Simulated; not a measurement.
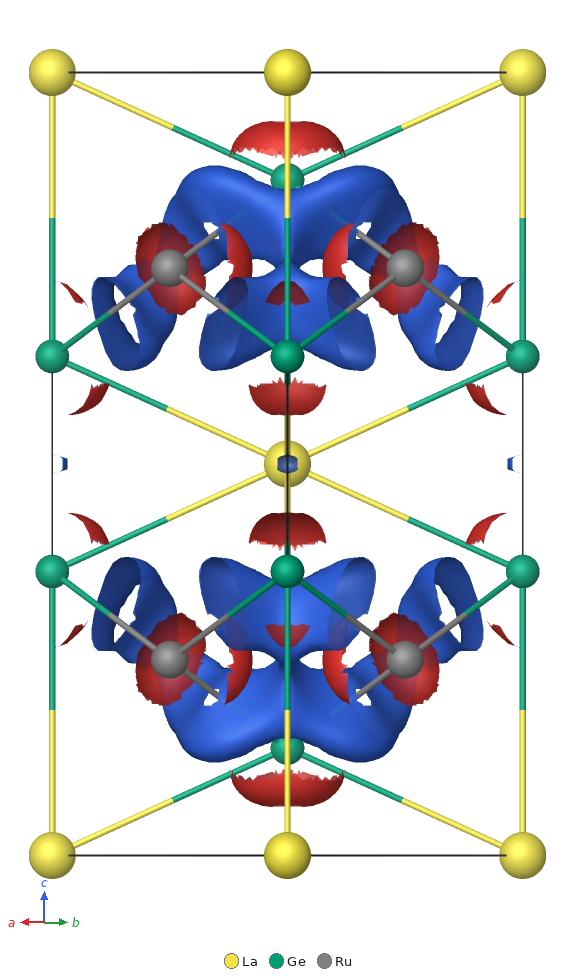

Figure. LaGe2Ru2. Bonding charge density, ρ(crystal) − Σ ρ(neutral atoms): blue surfaces at +0.04 and red ones at −0.04 e/Å³, in the conventional cell seen along [110] (the regions close to the nuclei are left out). Cores are masked to 1.0 Å (La), 0.8 Å (Ge) and 0.9 Å (Ru).

Space group I4/mmm; the calculation finds a residual pressure of about 2 GPa at this fixed cell. The cell comes from a database of computed structures, not from a measurement.

Level of theory: DFT PBE, scalar-relativistic, plane waves, PAW.

In a PAW calculation such maps are meaningful between the atoms, not at the nuclei.

Input file:

```
crystal:
  lattice:
    - [4.3088772022, 0.0, 0.0]
    - [0.0, 4.3088772022, 0.0]
    - [-2.1544386011, -2.1544386011, 5.0707353849]
  atoms:
    - { symbol: La, position: [0.0, 0.0, 0.0] }
    - { symbol: Ge, position: [0.6373221, 0.6373221, 0.2746442] }
    - { symbol: Ge, position: [0.3626779, 0.3626779, 0.7253558] }
    - { symbol: Ru, position: [0.75, 0.25, 0.5] }
    - { symbol: Ru, position: [0.25, 0.75, 0.5] }
basis:
  ecutwfc: 500
  fft_grid_basis: typed
kpoints:
  mp_grid: { grid: [8, 8, 8] }
hamiltonian:
  xc: pbe
  pseudopotentials: { kind: paw }
scf:
  occupations: { method: gaussian, width: 0.05 }
output:
  forces: true
  stress: true
  eigenvalues: true
  bader: true
  write_density: true
  volumetric_format: npy
  elf: true
```

Command:

```sh
dft run input.yaml --threads 2 --pin off --max-ram 4096MiB --backend cpu --events-out ev --progress --plain --runs-dir out
```

The picture shows the conventional cell (a = 4.31 Å, b = 4.31 Å, c = 10.14 Å, α = 90.00°, β = 90.00°, γ = 90.00°).

> What does the deformation density say about the bonding?

Ge–Ru (2.44 Å): Δρ is +0.09 e/Å³ at the midpoint, where it peaks: a build-up of bond charge.
- Ge–Ge (2.79 Å): Δρ is +0.04 e/Å³ at the midpoint.
- Ru–Ru (3.05 Å): Δρ is +0.04 e/Å³ at the midpoint.
- La–Ru (3.33 Å): Δρ is +0.011 e/Å³ at the midpoint.
- Over the whole cell, outside the masked cores, the largest gain, 0.09 e/Å³, lies 1.2 Å from a ruthenium nucleus and 1.3 Å from a germanium one, and the largest loss lies at the edge of the masked core of Ru.
- The rearranged charge, half the integral of |Δρ|, is about 0.23 e an atom.
- Bader charges: La +1.50, Ge −0.17 and Ru −0.58 e. Among metals such charges hang on how the charge between the atoms is shared out.

Cost of the run: 49 s on 2 threads of Arm Neoverse N1, on a shared host, peak memory 0.56 GiB.
